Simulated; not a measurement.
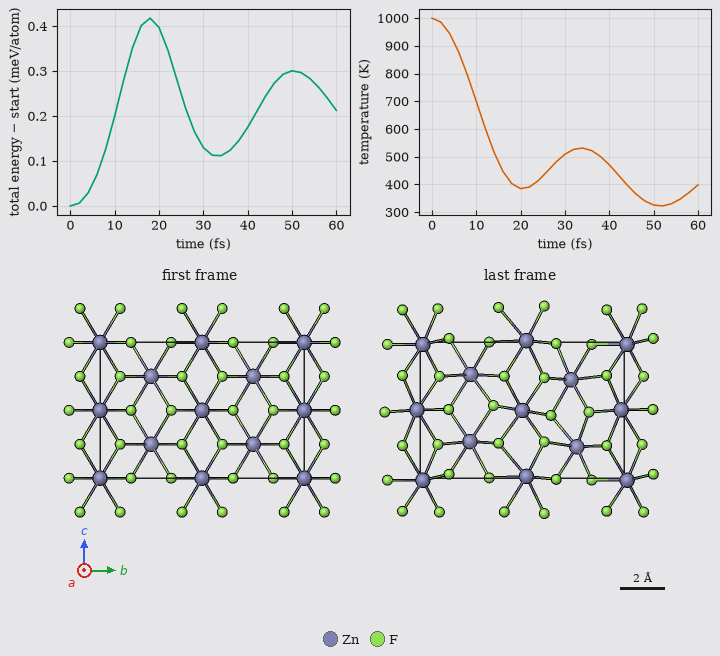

A Born-Oppenheimer molecular dynamics run of a 24-atom cell of ZnF2 (built on the measured structure type), 60 fs long. Style: ball-and-stick. Shown: the simulation cell, along the a axis. Bonds to atoms that aren't drawn are left out.

All numbers below come from DFT, r2SCAN, plane waves, PAW. Settings: plane-wave cutoff 500 eV; k-point mesh 4 × 2 × 2; Fermi-Dirac smearing 0.086 eV; constant energy (NVE); velocities drawn for 1000 K; time step 2 fs.

The input:
```yaml
crystal:
  lattice:
    - [4.7033622534, 0.0, 0.0]
    - [0.0, 9.4067245069, 0.0]
    - [0.0, 0.0, 6.2535764996]
  atoms:
    - { symbol: Zn, position: [0.0, 0.0, 0.0] }
    - { symbol: Zn, position: [0.5, 0.25, 0.25] }
    - { symbol: F, position: [0.3031905517, 0.1515952758, 0.0] }
    - { symbol: F, position: [0.1968094483, 0.4015952758, 0.25] }
    - { symbol: F, position: [0.6968094483, 0.3484047242, 0.0] }
    - { symbol: F, position: [0.8031905517, 0.0984047242, 0.25] }
    - { symbol: Zn, position: [0.0, 0.0, 0.5] }
    - { symbol: Zn, position: [0.5, 0.25, 0.75] }
    - { symbol: F, position: [0.3031905517, 0.1515952758, 0.5] }
    - { symbol: F, position: [0.1968094483, 0.4015952758, 0.75] }
    - { symbol: F, position: [0.6968094483, 0.3484047242, 0.5] }
    - { symbol: F, position: [0.8031905517, 0.0984047242, 0.75] }
    - { symbol: Zn, position: [0.0, 0.5, 0.0] }
    - { symbol: Zn, position: [0.5, 0.75, 0.25] }
    - { symbol: F, position: [0.3031905517, 0.6515952758, 0.0] }
    - { symbol: F, position: [0.1968094483, 0.9015952758, 0.25] }
    - { symbol: F, position: [0.6968094483, 0.8484047242, 0.0] }
    - { symbol: F, position: [0.8031905517, 0.5984047242, 0.25] }
    - { symbol: Zn, position: [0.0, 0.5, 0.5] }
    - { symbol: Zn, position: [0.5, 0.75, 0.75] }
    - { symbol: F, position: [0.3031905517, 0.6515952758, 0.5] }
    - { symbol: F, position: [0.1968094483, 0.9015952758, 0.75] }
    - { symbol: F, position: [0.6968094483, 0.8484047242, 0.5] }
    - { symbol: F, position: [0.8031905517, 0.5984047242, 0.75] }
kpoints:
  mp_grid: { grid: [4, 2, 2] }
hamiltonian:
  xc: r2scan
scf:
  occupations: { method: fermi_dirac, width: 0.086 }
md:
  ensemble: nve
  temperature: 1000
  timestep: 2.0
  n_steps: 30
  initial_velocities: maxwell_boltzmann
  seed: 4867
```

Run as
```bash
dft run input.yaml --threads 4 --pin off --max-ram 5529MiB --backend cpu --events-out ev --progress --plain --runs-dir out
```

Is this trajectory numerically sound?

Answer. The total energy stays between 0 and 0.42 meV per atom of its start. A straight-line fit has a slope that amounts to +0.11 meV per atom over 60 fs (0.2 % of the mean kinetic energy), and the ripple about it is 0.4 % of the kinetic energy's fluctuation. With a drift under 2 % and a ripple under 7 %, the integration is accurate. The mean temperature in the second half is 419 K (standard deviation 77 K). The first frame carries almost no forces, so kinetic energy first flows into potential energy: the temperature drops from 1000 to 385 K within 20 fs, and without a thermostat its mean stays below the start. The potential energy still changes at the end, so equilibrium isn't shown. The potential energy in the second half lies on average 72.2 meV per atom above the first frame.

Cost: 3.1 min on 4 threads of Intel(R) Xeon(R) Gold 6455B (Sapphire Rapids), on a shared host, peak memory 1.8 GiB.
